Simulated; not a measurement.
**Two runs on NbN**

System: NbN (2 atoms in the cell).
Method of the first run: DFT PBE, scalar-relativistic, plane waves, PAW, PAW set soft_1, no spin polarisation.

The structure derives from an entry of the Crystallography Open Database. Text and figures count atoms from 1; the logs count them from 0 in places.

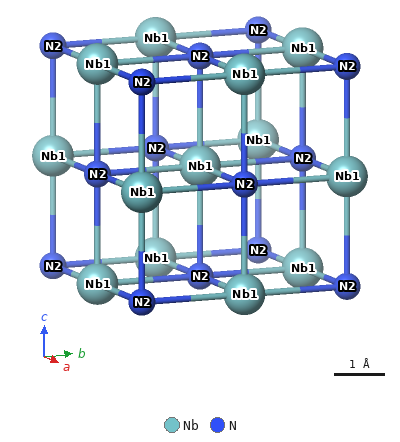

Figure 1. The structure (ball-and-stick view of the cell 4 times as large as that of the calculation, set on its symmetry axes, seen slightly off an axis; atoms are numbered from 1 in the order of the input).

### The input, the first run
```yaml
crystal:
  lattice:
    - [0.0, 2.2659694141, 2.2659694141]
    - [2.2659694141, 0.0, 2.2659694141]
    - [2.2659694141, 2.2659694141, 0.0]
  atoms:
    - { symbol: Nb, position: [0.5, 0.5, 0.5] }
    - { symbol: "N", position: [0.0, 0.0, 0.0] }
basis:
  ecutwfc: 520.0
kpoints:
  mp_grid: { grid: [18, 18, 18] }
hamiltonian:
  xc: pbe
  pseudopotentials: { kind: paw, paw: { folder: soft_1 } }
scf:
  occupations: { method: gaussian, width: 0.15 }
output:
  forces: true
  stress: true
  eigenvalues: true
```

Command:
```bash
dft run input.yaml --threads 1 --pin off --max-ram 2048MiB --backend cpu --events-out ev --progress --plain --runs-dir out
```

Hardware: 1 thread of Arm Neoverse V1, 24 GiB of memory available, shared host.

### Output, shortened to warnings, some set-up lines, iterations and results (the first run)
```
Basis set: ecut = 520 eV, 609 PW (Γ), exchange–correlation on 48×48×48 points (8 copies of the dense FFT grid, shifted against one another)
Symmetry: 48 space group operations
k-points: 195 of 5832
Initial density: superposition of atomic densities (chi_scale 0.1, normalization cell, long waves kept (reshape's long-wave potential 0.00 eV rms))
[...]
SCF iter   1: F=—  HF=-4938.944126 eV  |F-HF|=—  |Δ(HF+E_count)|=         —  Δρ=9.97e-2  dr2=3.33e0  ethr=3.10e-3  ⟨swp⟩=5.0  Hψ=27986  notcnv=0  defer=16
SCF iter   2: F=—  HF=-4938.590684 eV  |F-HF|=—  |Δ(HF+E_count)|=   3.53e-1  Δρ=7.45e-2  dr2=1.88e0  ethr=3.10e-3  ⟨swp⟩=2.0  Hψ=5790  notcnv=0  defer=489
SCF iter   3: F=—  HF=-4938.159293 eV  |F-HF|=—  |Δ(HF+E_count)|=   4.31e-1  Δρ=1.47e-2  dr2=7.43e-2  ethr=3.10e-3  ⟨swp⟩=2.4  Hψ=4712  notcnv=0  defer=489
SCF iter   4: F=—  HF=-4938.143613 eV  |F-HF|=—  |Δ(HF+E_count)|=   1.57e-2  Δρ=8.45e-4  dr2=8.56e-5  ethr=4.13e-4  ⟨swp⟩=1.5  Hψ=4739  notcnv=0  defer=523
SCF iter   5: F=—  HF=-4938.143660 eV  |F-HF|=—  |Δ(HF+E_count)|=   4.77e-5  Δρ=2.15e-4  dr2=7.08e-6  ethr=4.76e-7  ⟨swp⟩=2.1  Hψ=4539  notcnv=0  defer=523
SCF iter   6: F=—  HF=-4938.143662 eV  |F-HF|=—  |Δ(HF+E_count)|=   1.28e-6  Δρ=4.53e-5  dr2=2.05e-7  ethr=3.93e-8  ⟨swp⟩=2.8  Hψ=4556  notcnv=0  defer=523
SCF iter   7: F=-4938.143662 eV  HF=-4938.143662 eV  |F-HF|=3.67e-9  |Δ(HF+E_count)|=   1.38e-7  Δρ=5.54e-6  dr2=7.09e-9  ethr=5.56e-10  ⟨swp⟩=8.9  Hψ=15553  notcnv=0
SCF 1 converged in 7 iterations: F = -4938.143662 eV  dr2 = 7.09e-9
SCF converged after 7 iterations
Free energy (F): -4938.143662 eV
Harris-Foulkes:  -4938.143662 eV  (|F-HF|=3.67e-9)
Internal energy: -4938.131567 eV  (E = F + TS)
E sigma→0 (E₀):  -4938.137615 eV
Entropy (-TS):   -0.012094 eV (-6.047 meV/atom)
Fermi energy:    18.562599 eV
--- Per-component energies (eV) ---
  E_band       = -42.895395
  E_kinetic    = 497.685485
  E_local      = -727.344689  (includes V_loc(G=0)·N_el)
  E_nonlocal   = 128.299027
  E_hartree    = 234.944265
  E_xc         = -224.527475
  E_vxc        = -275.235816  (∫ρ·V_xc dr)
  E_paw        = -3209.049870  (= ΣΔE_a)
  E_vpaw       = -136.188583  (= ΣTr[D̂ρ^β])
  E_aug_tail   = -0.000015  (compensation charges beyond the density's cutoff)
  E_ewald      = -1638.138295
  E_smearing   = -0.012094  (= −TS)
  E_closure    = 0.000000  (closes the sum)
  Σ components = -4938.143662   (vs F -4938.143662, Δ=0.00e0)
--- Forces (eV/Å), atoms counted from 1 ---
  atom   1  Nb     0.00000000    -0.00000000     0.00000000
  atom   2  N     -0.00000000     0.00000000    -0.00000000
  max |Σ_I F_I| component: 3.39e-29 eV/Å
--- Stress (GPa, compression-positive) ---
      -19.320070      -0.000000      -0.000000
       -0.000000     -19.320070      -0.000000
        0.000000       0.000000     -19.320070
  P = ⅓ Tr σ = -19.3201 GPa (-193.201 kbar)
```

The input of the second run differs as follows (lines with − go, lines with + come):
```diff
+  max_iter: 100
+magnetization:
+  spin_polarized: true
+  initial_magnetization: 1
```

Predict how the results change.

The energy is the same within 0.01 meV per atom. With spin allowed, the absolute moment of the cell comes to 0.00 μB. The SCF takes 11 iterations against 7. On the same kind of shared host the second run took about 2.2 times as long.

### Output, shortened to warnings, some set-up lines, iterations and results (the second run)
```
WARN: the starting moments were not kept: the SCF closed with an absolute magnetisation of 5.8e-8 μB, where they sum to 1 μB in size (2 sites). That is at most 0.1 of that sum. Measured as dr2_m measures the in/out step, that magnetisation stands 5.3e-16 eV from none, at or under the dr2_threshold of 1.0e-7 eV: it is no larger than a step whose dr2_m would equal this threshold. The system may …
Basis set: ecut = 520 eV, 609 PW (Γ), exchange–correlation on 48×48×48 points (8 copies of the dense FFT grid, shifted against one another)
Symmetry: 48 space group operations
k-points: 195 of 5832
Initial density: superposition of atomic densities (chi_scale 0.1, normalization cell, long waves kept (reshape's long-wave potential 0.00 eV rms))
[...]
SCF iter   1: F=—  HF=-4935.538874 eV  |F-HF|=—  |Δ(HF+E_count)|=         —  Δρ=2.91e-2 (↑2.70e-2 ↓2.91e-2)  dr2=2.58e-1  dr2_m=8.52e-2  M=1.000 μB ∫|m|=1.000 μB  β_m=0.30  …
SCF iter   2: F=—  HF=-4936.627889 eV  |F-HF|=—  |Δ(HF+E_count)|=         —  Δρ=3.40e-2 (↑3.40e-2 ↓2.86e-2)  dr2=3.10e-1  dr2_m=1.45e-1  M=0.110 μB ∫|m|=0.111 μB  β_m=0.30  …
SCF iter   3: F=—  HF=-4937.248564 eV  |F-HF|=—  |Δ(HF+E_count)|=   6.21e-1  Δρ=2.37e-2 (↑2.37e-2 ↓2.14e-2)  dr2=1.38e-1  dr2_m=7.48e-2  M=0.088 μB ∫|m|=0.088 μB  β_m=0.62  …
SCF iter   4: F=—  HF=-4938.111168 eV  |F-HF|=—  |Δ(HF+E_count)|=   8.63e-1  Δρ=4.47e-3 (↑4.47e-3 ↓3.76e-3)  dr2=9.22e-3  dr2_m=1.54e-3  M=0.018 μB ∫|m|=0.019 μB  β_m=0.69  …
SCF iter   5: F=—  HF=-4938.142378 eV  |F-HF|=—  |Δ(HF+E_count)|=   3.12e-2  Δρ=1.68e-3 (↑1.04e-3 ↓1.68e-3)  dr2=1.30e-3  dr2_m=8.56e-5  M=-0.000 μB ∫|m|=0.002 μB  β_m=0.63  …
SCF iter   6: F=—  HF=-4938.143572 eV  |F-HF|=—  |Δ(HF+E_count)|=   1.19e-3  Δρ=3.67e-4 (↑3.67e-4 ↓2.79e-4)  dr2=3.33e-5  dr2_m=1.24e-5  M=0.001 μB ∫|m|=0.002 μB  β_m=0.68  …
SCF iter   7: F=—  HF=-4938.143656 eV  |F-HF|=—  |Δ(HF+E_count)|=   8.32e-5  Δρ=8.13e-5 (↑8.13e-5 ↓8.08e-5)  dr2=7.11e-7  dr2_m=1.01e-6  M=0.000 μB ∫|m|=0.001 μB  β_m=0.84  …
SCF iter   8: F=—  HF=-4938.143662 eV  |F-HF|=—  |Δ(HF+E_count)|=   6.18e-6  Δρ=1.79e-5 (↑1.05e-5 ↓1.79e-5)  dr2=4.79e-8  dr2_m=3.20e-8  M=0.000 μB ∫|m|=0.000 μB  β_m=0.92  …
SCF iter   9: F=—  HF=-4938.143662 eV  |F-HF|=—  |Δ(HF+E_count)|=   1.66e-7  Δρ=1.84e-6 (↑1.83e-6 ↓1.84e-6)  dr2=4.97e-10  dr2_m=5.67e-10  M=0.000 μB ∫|m|=0.000 μB  β_m=0.95  …
SCF iter  10: F=—  HF=-4938.143662 eV  |F-HF|=—  |Δ(HF+E_count)|=   1.30e-9  Δρ=1.83e-7 (↑1.47e-7 ↓1.83e-7)  dr2=2.53e-11  dr2_m=5.77e-13  M=0.000 μB ∫|m|=0.000 μB  β_m=0.98  …
SCF iter  11: F=-4938.143662 eV  HF=-4938.143662 eV  |F-HF|=2.73e-12  |Δ(HF+E_count)|=  1.64e-11  Δρ=1.37e-8 (↑1.37e-8 ↓1.35e-8)  dr2=2.18e-13  dr2_m=3.13e-15  M=-0.000 μB …
SCF 1 converged in 11 iterations: F = -4938.143662 eV  dr2 = 2.18e-13
WARN: the starting moments were not kept: the SCF closed with an absolute magnetisation of 5.8e-8 μB, where they sum to 1 μB in size (2 sites). That is at most 0.1 of that sum. Measured as dr2_m measures the in/out step, that magnetisation stands 5.3e-16 eV from none, at or under the dr2_threshold …
SCF converged after 11 iterations
Magnetization: -0.0000 μB (9.0000 up, 9.0000 down)
Absolute magnetization: 0.0000 μB (∫|ρ↑−ρ↓|, with the PAW one-centre terms)
Spin contamination: 0.0000 ħ² per cell (⟨S²⟩ above its minimum at these occupations)
Per-site moments (μB) at R_I (Å): [(-1.9143623875322003e-8, 0.9347123833162501), (6.866283735736341e-9, 0.9347123833162501)]
Free energy (F): -4938.143662 eV
Harris-Foulkes:  -4938.143662 eV  (|F-HF|=2.73e-12)
Internal energy: -4938.131567 eV  (E = F + TS)
E sigma→0 (E₀):  -4938.137615 eV
Entropy (-TS):   -0.012095 eV (-6.047 meV/atom)
Fermi energy:    18.562582 eV
--- Per-component energies (eV) ---
  E_band       = -42.895739
  E_kinetic    = 497.685553
  E_local      = -727.345164  (includes V_loc(G=0)·N_el)
  E_nonlocal   = 128.299165
  E_hartree    = 234.944611
  E_xc         = -224.527467
  E_vxc        = -275.235806  (∫ρ·V_xc dr)
  E_paw        = -3209.049955  (= ΣΔE_a)
  E_vpaw       = -136.188690  (= ΣTr[D̂ρ^β])
[...]
```

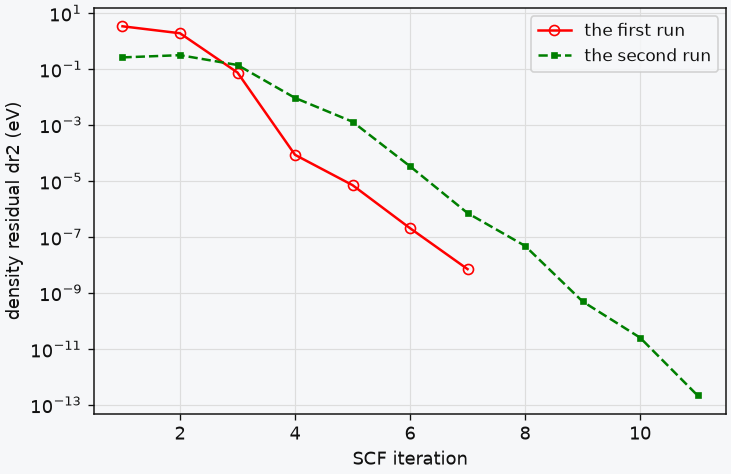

Figure 2. Convergence of the two runs: density residual dr2 against the SCF iteration. The first run takes 7 iterations in all, and the second run takes 11.

### The two runs side by side

| quantity | the first run | the second run |
| --- | --- | --- |
| outcome | converged | converged |
| free energy per atom (eV) | −2469.0718 | −2469.0718 |
| energy per atom, smearing taken to zero (eV) | −2469.0688 | −2469.0688 |
| gap on the mesh (eV) | 0.00 | 0.00 |
| pressure (GPa) | −19.32 | −19.32 |
| largest force (eV/Å) | 0.000 | 0.000 |
| SCF iterations | 7 | 11 |
| irreducible k-points | 195 | 195 |
| plane waves at Γ | 609 | 609 |
| net moment of the cell (μB) | – | 0.00 |
| absolute moment of the cell (μB) | – | 0.00 |
| wall time (shared host) | 6.2 s | 14 s |

For the first run: The cell is under a tension of 19.3 GPa at this level, so it is not at its volume of zero pressure. For the second run: This input holds a deliberate fault: a spin that needn't suit the system (`magnetization`). It hardly changed the energy here: the run converged to that of the sound run within 1 meV per atom. Warnings: starting moments were lost or changed.
